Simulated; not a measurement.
# Cu: geometry relaxation (part 1 of 2)

System: Cu (P6₃/mmc, 2 atoms in the cell).
Method: DFT PBE, scalar-relativistic, plane waves, PAW, no spin polarisation.

The structure derives from a Materials Project entry. It belongs to a series of runs on one base structure; here: relaxed at 35 GPa. Figures and captions count atoms from 1; the log counts them from 0 in places.

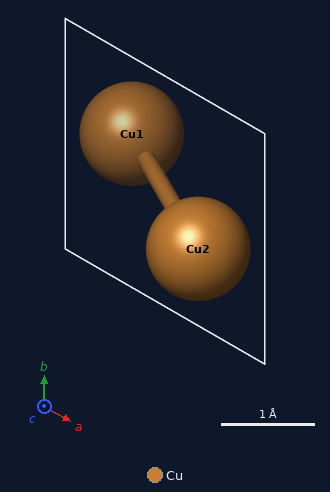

The starting structure (ball-and-stick view of the cell of the calculation, along the c axis; atoms are numbered from 1 in the order of the input).

**Results in brief**

```json
{"quantity": "outcome", "value": "converged"}
{"quantity": "space group (tolerance 0.01 Å)", "value": "P6₃/mmc (194)"}
{"quantity": "electrons treated", "value": "38"}
{"quantity": "free energy", "value": "−13250.0169 eV"}
{"quantity": "Fermi energy", "value": "20.302 eV"}
{"quantity": "gap on the k-point mesh", "value": "none (metallic)"}
{"quantity": "pressure", "value": "35.00 GPa"}
{"quantity": "final volume", "value": "20.30 Å³"}
{"quantity": "largest force (length of the vector) at the end", "value": "under 0.001 eV/Å"}
{"quantity": "final cell", "value": "a = 2.427 Å, b = 2.427 Å, c = 3.978 Å, α = 90.00°, β = 90.00°, γ = 120.00°"}
{"quantity": "hardware", "value": "1 thread of AMD EPYC (Zen 3), 32 GiB of memory available, shared host"}
{"quantity": "wall time", "value": "35 s"}
{"quantity": "peak memory", "value": "0.45 GiB"}
```

**Notes**

Results are sensitive to the k-point mesh. The cell was relaxed to the target pressure of the input; what is minimised is then the enthalpy E + pV.

**The input**
```yaml
crystal:
  lattice:
    - [2.480489258, 0.0, 0.0]
    - [-1.240244629, 2.1481667113, 0.0]
    - [0.0, 0.0, 4.0665702659]
  atoms:
    - { symbol: Cu, position: [0.3333333333, 0.6666666667, 0.25] }
    - { symbol: Cu, position: [0.6666666667, 0.3333333333, 0.75] }
basis:
  ecutwfc: 420
kpoints:
  mp_grid: { grid: [18, 18, 10] }
hamiltonian:
  xc: pbe
scf:
  occupations: { method: fermi_dirac, width: 0.15 }
output:
  forces: true
  stress: true
  eigenvalues: true
  write_density: true
  write_potential: true
  elf: true
  volumetric_format: npy
relax:
  adjacent_minimum: "off"
  f_tol: 0.001
  max_steps: 60
  cell: { stress_tol: 0.02, p_target: 35.0 }
```

Launched with:
```bash
dft run input.yaml --threads 1 --pin off --max-ram 3072MiB --backend cpu --events-out ev --progress --plain --runs-dir out
```

**Output**
```
Engine: dft, x86_64-unknown-linux-gnu
Pseudopotentials: kind: paw
Pseudopotential: Cu, paw, valence charge 19, recommended cutoff 420 eV (normal), Cu.paw
Functional definition: PBE
  parameter kappa = 0.804
  parameter beta = 0.06672455060314922
  exchange = pbe_x(kappa = kappa, mu = beta*pi^2/3)
  correlation = pbe_c(beta = beta)
Crystal: 2 atoms, lattice volume = 21.669 Å³
Basis set: ecut = 420 eV, 391 PW (Γ), exchange–correlation on 36×36×60 points (8 copies of the dense FFT grid, shifted against one another)
Bands: 23, of which v1, the nominal top of the filled ones, is band 19 counted from 1 (18 counted from 0)
Symmetry: 24 space group operations
Space group: P63/mmc (ITA 194), of the structure as read, at distance tolerance 2.8e-5 Å
k-points: 222 of 3240
Non-local potential: Cu, projectors of the file, l = 0: 3, l = 1: 2, l = 2: 3, l = 3: 1
PAW form: soft (Blöchl's): semilocal exchange-correlation on the pseudo side does not see the compensation charge
PAW one-centre angular grid: Cu, 590 points (default); XC on 64 Gauss nodes
Initial density: superposition of atomic densities (neutral atoms: chi_scale 0, normalization atom), corrected by the library's trained network
Initial wavefunctions: pseudopotential atomic-orbital guess
Functional: x = pbe(κ = 0.804, μ = 0.2195149727645171), c = pbe(β = 0.06672455060314922)
SCF iter   1: F=—  HF=-13250.238907 eV  |F-HF|=—  |Δ(HF+E_count)|=         —  Δρ=1.57e-3  dr2=1.46e-4  ethr=1.77e-3  ⟨swp⟩=4.9  Hψ=18773  notcnv=0
preconditioner: auto → none  [metal: Δε(μ)=0.022 eV  Ē_g=11.653 eV  σ=0.150 eV  W_gap=0.04  n_scr=8 (ndim 8)  ℏωp=37.4 eV  f_vac=0.000  D(μ)=0.68/eV (n_scr^D=2)  sad-step TF]
SCF iter   2: F=—  HF=-13250.239371 eV  |F-HF|=—  |Δ(HF+E_count)|=   4.64e-4  Δρ=8.83e-4  dr2=4.62e-5  ethr=3.83e-7  ⟨swp⟩=3.1  Hψ=12635  notcnv=0
SCF iter   3: F=—  HF=-13250.239439 eV  |F-HF|=—  |Δ(HF+E_count)|=   6.86e-5  Δρ=3.64e-4  dr2=1.34e-5  ethr=1.22e-7  ⟨swp⟩=2.0  Hψ=7569  notcnv=0
SCF iter   4: F=—  HF=-13250.239437 eV  |F-HF|=—  |Δ(HF+E_count)|=   2.41e-6  Δρ=2.39e-5  dr2=1.86e-8  ethr=3.51e-8  ⟨swp⟩=2.0  Hψ=7438  notcnv=0
SCF iter   5: F=—  HF=-13250.239437 eV  |F-HF|=—  |Δ(HF+E_count)|=   4.87e-8  Δρ=1.24e-5  dr2=1.15e-8  ethr=4.89e-11  ⟨swp⟩=2.0  Hψ=9408  notcnv=0
SCF iter   6: F=-13250.239437 eV  HF=-13250.239437 eV  |F-HF|=1.64e-11  |Δ(HF+E_count)|=   2.28e-8  Δρ=4.49e-7  dr2=1.21e-11  ethr=3.03e-11  ⟨swp⟩=6.9  Hψ=28865  notcnv=0
SCF 1 converged in 6 iterations: F = -13250.239437 eV  dr2 = 1.21e-11
  greatest PAW one-centre occupation: 1.000 electrons in one spin orbital (limit 2), on the Cu atom at site 1 (counted from 0), in its partial waves of l = 0
relax step   1: F+E_penalty+E_count = -13250.23943715 eV  Δ(F+E_penalty+E_count) = +0.000e0 eV  max|allowed force component| = 1.156e-17 eV/Å  Δτ_max = 0.0000 Å  P = +18.000 GPa  Ω = 21.669 Å³  (6 SCF iters, dr2 threshold 1.00e-7 eV, accepted)
Crystal: 2 atoms, lattice volume = 20.773 Å³
Initial density: handed on by an earlier stage of this run
Initial wavefunctions: those handed on with the density
iter 1 solved again at ethr=8.41e-5 eV; its pass at ethr=3.10e-3 eV (dr2=3.20e-2 eV) is discarded
SCF iter   1: F=—  HF=-13250.119128 eV  |F-HF|=—  |Δ(HF+E_count)|=         —  Δρ=1.57e-2  dr2=3.21e-2  ethr=8.41e-5  ⟨swp⟩=1.0  Hψ=24548  notcnv=0
preconditioner: auto → none  [metal: Δε(μ)=0.030 eV  Ē_g=11.980 eV  σ=0.150 eV  W_gap=0.05  n_scr=8 (ndim 8)  ℏωp=38.2 eV  f_vac=0.000  D(μ)=0.67/eV (n_scr^D=2)]
SCF iter   2: F=—  HF=-13250.112145 eV  |F-HF|=—  |Δ(HF+E_count)|=   6.98e-3  Δρ=1.38e-3  dr2=1.36e-4  ethr=8.41e-5  ⟨swp⟩=2.2  Hψ=6890  notcnv=0
SCF iter   3: F=—  HF=-13250.111826 eV  |F-HF|=—  |Δ(HF+E_count)|=   3.19e-4  Δρ=8.89e-4  dr2=1.32e-4  ethr=3.58e-7  ⟨swp⟩=2.0  Hψ=9403  notcnv=0
SCF iter   4: F=—  HF=-13250.111790 eV  |F-HF|=—  |Δ(HF+E_count)|=   3.67e-5  Δρ=1.28e-4  dr2=7.53e-7  ethr=3.47e-7  ⟨swp⟩=2.0  Hψ=7195  notcnv=0
iter 5 did not close the SCF: its close was put off for the readings that it lacked (scf_convergence_deferred on its scf_iter line)
SCF iter   5: F=-13250.111793 eV  HF=-13250.111793 eV  |F-HF|=7.66e-10  |Δ(HF+E_count)|=   3.65e-6  Δρ=7.57e-6  dr2=4.64e-9  ethr=1.98e-9  ⟨swp⟩=2.0  Hψ=9360  notcnv=0
SCF iter   6: F=-13250.111793 eV  HF=-13250.111793 eV  |F-HF|=3.64e-12  |Δ(HF+E_count)|=   1.89e-9  Δρ=7.16e-7  dr2=6.34e-11  ethr=1.22e-11  ⟨swp⟩=4.4  Hψ=28088  notcnv=0
SCF 2 converged in 6 iterations: F = -13250.111793 eV  dr2 = 6.34e-11
relax step   2: F+E_penalty+E_count = -13250.11179341 eV  Δ(F+E_penalty+E_count) = +1.276e-1 eV  max|allowed force component| = 1.850e-17 eV/Å  Δτ_max = 0.0000 Å  P = +28.369 GPa  Ω = 20.773 Å³  energy of the carried Pulay correction = +9.056e-4 eV  (6 SCF iters, dr2 threshold 2.00e-7 eV, accepted)
Crystal: 2 atoms, lattice volume = 20.238 Å³
iter 1 solved again at ethr=3.04e-5 eV; its pass at ethr=3.10e-3 eV (dr2=1.16e-2 eV) is discarded
SCF iter   1: F=—  HF=-13250.008165 eV  |F-HF|=—  |Δ(HF+E_count)|=         —  Δρ=9.53e-3  dr2=1.16e-2  ethr=3.04e-5  ⟨swp⟩=1.0  Hψ=24601  notcnv=0
preconditioner: auto → none  [metal: Δε(μ)=0.024 eV  Ē_g=12.264 eV  σ=0.150 eV  W_gap=0.04  n_scr=8 (ndim 8)  ℏωp=38.7 eV  f_vac=0.000  D(μ)=0.66/eV (n_scr^D=2)]
SCF iter   2: F=—  HF=-13250.005606 eV  |F-HF|=—  |Δ(HF+E_count)|=   2.56e-3  Δρ=9.06e-4  dr2=5.15e-5  ethr=3.04e-5  ⟨swp⟩=2.2  Hψ=6926  notcnv=0
SCF iter   3: F=—  HF=-13250.005486 eV  |F-HF|=—  |Δ(HF+E_count)|=   1.20e-4  Δρ=5.45e-4  dr2=4.77e-5  ethr=1.36e-7  ⟨swp⟩=2.0  Hψ=9355  notcnv=0
SCF iter   4: F=—  HF=-13250.005472 eV  |F-HF|=—  |Δ(HF+E_count)|=   1.36e-5  Δρ=9.07e-5  dr2=3.62e-7  ethr=1.26e-7  ⟨swp⟩=2.0  Hψ=7387  notcnv=0
iter 5 did not close the SCF: its close was put off for the readings that it lacked (scf_convergence_deferred on its scf_iter line)
SCF iter   5: F=-13250.005474 eV  HF=-13250.005474 eV  |F-HF|=1.69e-9  |Δ(HF+E_count)|=   1.84e-6  Δρ=6.34e-6  dr2=2.63e-9  ethr=9.51e-10  ⟨swp⟩=2.0  Hψ=9354  notcnv=0
SCF iter   6: F=-13250.005474 eV  HF=-13250.005474 eV  |F-HF|=1.09e-11  |Δ(HF+E_count)|=  7.82e-11  Δρ=4.74e-7  dr2=2.92e-11  ethr=6.91e-12  ⟨swp⟩=4.1  Hψ=27869  notcnv=0
SCF 3 converged in 6 iterations: F = -13250.005474 eV  dr2 = 2.92e-11
relax step   3: F+E_penalty+E_count = -13250.00547397 eV  Δ(F+E_penalty+E_count) = +1.063e-1 eV  max|allowed force component| = 3.701e-17 eV/Å  Δτ_max = 0.0000 Å  P = +35.809 GPa  Ω = 20.238 Å³  energy of the carried Pulay correction = +1.465e-3 eV  (6 SCF iters, dr2 threshold 2.00e-7 eV, accepted)
Crystal: 2 atoms, lattice volume = 20.294 Å³
iter 1 solved again at ethr=3.35e-7 eV; its pass at ethr=3.10e-3 eV (dr2=1.27e-4 eV) is discarded
SCF iter   1: F=—  HF=-13250.017999 eV  |F-HF|=—  |Δ(HF+E_count)|=         —  Δρ=1.02e-3  dr2=1.35e-4  ethr=3.35e-7  ⟨swp⟩=2.5  Hψ=22993  notcnv=0
preconditioner: auto → none  [metal: Δε(μ)=0.024 eV  Ē_g=12.286 eV  σ=0.150 eV  W_gap=0.04  n_scr=8 (ndim 8)  ℏωp=38.7 eV  f_vac=0.000  D(μ)=0.65/eV (n_scr^D=2)]
SCF iter   2: F=—  HF=-13250.017966 eV  |F-HF|=—  |Δ(HF+E_count)|=   3.34e-5  Δρ=1.03e-4  dr2=6.22e-7  ethr=3.35e-7  ⟨swp⟩=2.2  Hψ=7206  notcnv=0
SCF iter   3: F=—  HF=-13250.017964 eV  |F-HF|=—  |Δ(HF+E_count)|=   1.41e-6  Δρ=5.97e-5  dr2=5.76e-7  ethr=1.64e-9  ⟨swp⟩=2.0  Hψ=9327  notcnv=0
iter 4 did not close the SCF: its close was put off for the readings that it lacked (scf_convergence_deferred on its scf_iter line)
SCF iter   4: F=-13250.017964 eV  HF=-13250.017964 eV  |F-HF|=1.85e-8  |Δ(HF+E_count)|=   1.08e-7  Δρ=1.07e-5  dr2=4.99e-9  ethr=1.52e-9  ⟨swp⟩=2.0  Hψ=7398  notcnv=0
iter 5 did not close the SCF: its close was put off for the readings that it lacked (scf_convergence_deferred on its scf_iter line)
SCF iter   5: F=-13250.017964 eV  HF=-13250.017964 eV  |F-HF|=1.64e-11  |Δ(HF+E_count)|=   2.46e-8  Δρ=5.47e-7  dr2=4.73e-11  ethr=1.31e-11  ⟨swp⟩=2.0  Hψ=9354  notcnv=0
SCF iter   6: F=-13250.017964 eV  HF=-13250.017964 eV  |F-HF|=1.82e-12  |Δ(HF+E_count)|=  7.28e-12  Δρ=5.45e-8  dr2=3.71e-13  ethr=1.00e-12  ⟨swp⟩=4.0  Hψ=23318  notcnv=0
SCF 4 converged in 6 iterations: F = -13250.017964 eV  dr2 = 3.71e-13
relax step   4: F+E_penalty+E_count = -13250.01796427 eV  Δ(F+E_penalty+E_count) = -1.249e-2 eV  max|allowed force component| = 1.850e-17 eV/Å  Δτ_max = 0.0000 Å  P = +34.968 GPa  Ω = 20.294 Å³  energy of the carried Pulay correction = +1.405e-3 eV  (6 SCF iters, dr2 threshold 2.00e-7 eV, accepted)
Crystal: 2 atoms, lattice volume = 20.292 Å³
iter 1 solved again at ethr=4.74e-10 eV; its pass at ethr=3.10e-3 eV (dr2=1.80e-7 eV) is discarded
SCF iter   1: F=—  HF=-13250.017506 eV  |F-HF|=—  |Δ(HF+E_count)|=         —  Δρ=3.85e-5  dr2=1.90e-7  ethr=4.74e-10  ⟨swp⟩=2.5  Hψ=23870  notcnv=0
preconditioner: auto → none  [metal: Δε(μ)=0.024 eV  Ē_g=12.282 eV  σ=0.150 eV  W_gap=0.04  n_scr=8 (ndim 8)  ℏωp=38.7 eV  f_vac=0.000  D(μ)=0.65/eV (n_scr^D=2)]
SCF iter   2: F=—  HF=-13250.017502 eV  |F-HF|=—  |Δ(HF+E_count)|=   3.76e-6  Δρ=3.95e-6  dr2=9.10e-10  ethr=4.74e-10  ⟨swp⟩=2.2  Hψ=7171  notcnv=0
iter 3 did not close the SCF: its close was put off for the readings that it lacked (scf_convergence_deferred on its scf_iter line)
SCF iter   3: F=-13250.017502 eV  HF=-13250.017502 eV  |F-HF|=5.51e-10  |Δ(HF+E_count)|=   2.11e-9  Δρ=2.33e-6  dr2=8.59e-10  ethr=2.39e-12  ⟨swp⟩=2.0  Hψ=9362  notcnv=0
iter 4 did not close the SCF: its close was put off for the readings that it lacked (scf_convergence_deferred on its scf_iter line)
SCF iter   4: F=-13250.017502 eV  HF=-13250.017502 eV  |F-HF|=2.91e-11  |Δ(HF+E_count)|=  1.60e-10  Δρ=4.14e-7  dr2=7.30e-12  ethr=2.26e-12  ⟨swp⟩=2.0  Hψ=7276  notcnv=0
iter 5 did not close the SCF: its close was put off for the readings that it lacked (scf_convergence_deferred on its scf_iter line)
SCF iter   5: F=-13250.017502 eV  HF=-13250.017502 eV  |F-HF|=3.64e-12  |Δ(HF+E_count)|=  3.46e-11  Δρ=4.25e-8  dr2=2.34e-13  ethr=1.00e-12  ⟨swp⟩=1.0  Hψ=5106  notcnv=0
SCF iter   6: F=-13250.017502 eV  HF=-13250.017502 eV  |F-HF|=1.82e-12  |Δ(HF+E_count)|=  3.64e-12  Δρ=3.82e-9  dr2=8.17e-16  ethr=1.00e-12  ⟨swp⟩=3.1  Hψ=19238  notcnv=0
SCF 5 converged in 6 iterations: F = -13250.017502 eV  dr2 = 8.17e-16
relax step   5: F+E_penalty+E_count = -13250.01750223 eV  Δ(F+E_penalty+E_count) = +4.620e-4 eV  max|allowed force component| = 2.776e-17 eV/Å  Δτ_max = 0.0000 Å  P = +35.000 GPa  Ω = 20.292 Å³  energy of the carried Pulay correction = +1.407e-3 eV  (6 SCF iters, accepted)
Basis set: ecut = 420 eV, 391 PW (Γ), exchange–correlation on 36×36×54 points (8 copies of the dense FFT grid, shifted against one another)
Initial wavefunctions: pseudopotential atomic-orbital guess (no wavefunctions were taken with the density)
iter 1 solved again at ethr=5.22e-9 eV; its pass at ethr=3.10e-3 eV (dr2=1.99e-6 eV) is discarded
SCF iter   1: F=—  HF=-13250.015738 eV  |F-HF|=—  |Δ(HF+E_count)|=         —  Δρ=2.05e-4  dr2=1.55e-6  ethr=5.22e-9  ⟨swp⟩=3.4  Hψ=35277  notcnv=0
SCF iter   2: F=—  HF=-13250.015738 eV  |F-HF|=—  |Δ(HF+E_count)|=   1.55e-7  Δρ=1.62e-4  dr2=2.39e-6  ethr=4.08e-9  ⟨swp⟩=2.0  Hψ=9351  notcnv=0
SCF iter   3: F=—  HF=-13250.015739 eV  |F-HF|=—  |Δ(HF+E_count)|=   8.76e-7  Δρ=7.96e-5  dr2=6.25e-7  ethr=4.08e-9  ⟨swp⟩=2.0  Hψ=7364  notcnv=0
SCF iter   4: F=—  HF=-13250.015739 eV  |F-HF|=—  |Δ(HF+E_count)|=   2.15e-7  Δρ=7.37e-6  dr2=2.54e-9  ethr=1.65e-9  ⟨swp⟩=2.0  Hψ=7399  notcnv=0
SCF iter   5: F=—  HF=-13250.015739 eV  |F-HF|=—  |Δ(HF+E_count)|=   4.81e-9  Δρ=4.36e-7  dr2=1.13e-11  ethr=6.68e-12  ⟨swp⟩=2.3  Hψ=8811  notcnv=0
SCF iter   6: F=-13250.015739 eV  HF=-13250.015739 eV  |F-HF|=3.64e-12  |Δ(HF+E_count)|=  7.28e-12  Δρ=1.57e-8  dr2=3.04e-14  ethr=1.00e-12  ⟨swp⟩=5.5  Hψ=23395  notcnv=0
SCF 6 converged in 6 iterations: F = -13250.015739 eV  dr2 = 3.04e-14
relax step   6: F+E_penalty+E_count = -13250.01573874 eV  Δ(F+E_penalty+E_count) = +1.763e-3 eV  max|allowed force component| = 1.850e-17 eV/Å  Δτ_max = 0.0000 Å  P = +35.077 GPa  Ω = 20.292 Å³  stress off target by 7.87e-2 GPa  SCF on the basis re-selected at this cell (its energy is not comparable with the rows above)  (6 SCF iters)
basis re-selected at this cell: Δ(F+E_penalty+E_count) = +1.763e-3 eV, ΔP = +0.077 GPa vs the last step (what re-selecting the basis moved, of the pressure what is left beyond the Pulay correction that the steps carried, after the strain that the cell walked since its last selection, with what the two solves' SCF thresholds leave and, on support functions, any second-order correction that the steps lacked; it is no measure of the basis error at this ecutwfc). The dense FFT grid was sized anew with the basis: this SCF ran on 18×18×27 points, the steps before it on 18×18×30, so part of this shift can come from that change (see relax.cell in the input reference). This SCF's stress stands 7.87e-2 GPa from its target on what of the cell is left free (relax.cell.stress_tol is 2.00e-2 GPa) and its largest allowed force component is 1.85e-17 eV/Å (relax.f_tol is 1.00e-3 eV/Å): not within both, so this SCF does not close the relaxation
Crystal: 2 atoms, lattice volume = 20.298 Å³
iter 1 solved again at ethr=2.82e-9 eV; its pass at ethr=3.10e-3 eV (dr2=1.07e-6 eV) is discarded
```
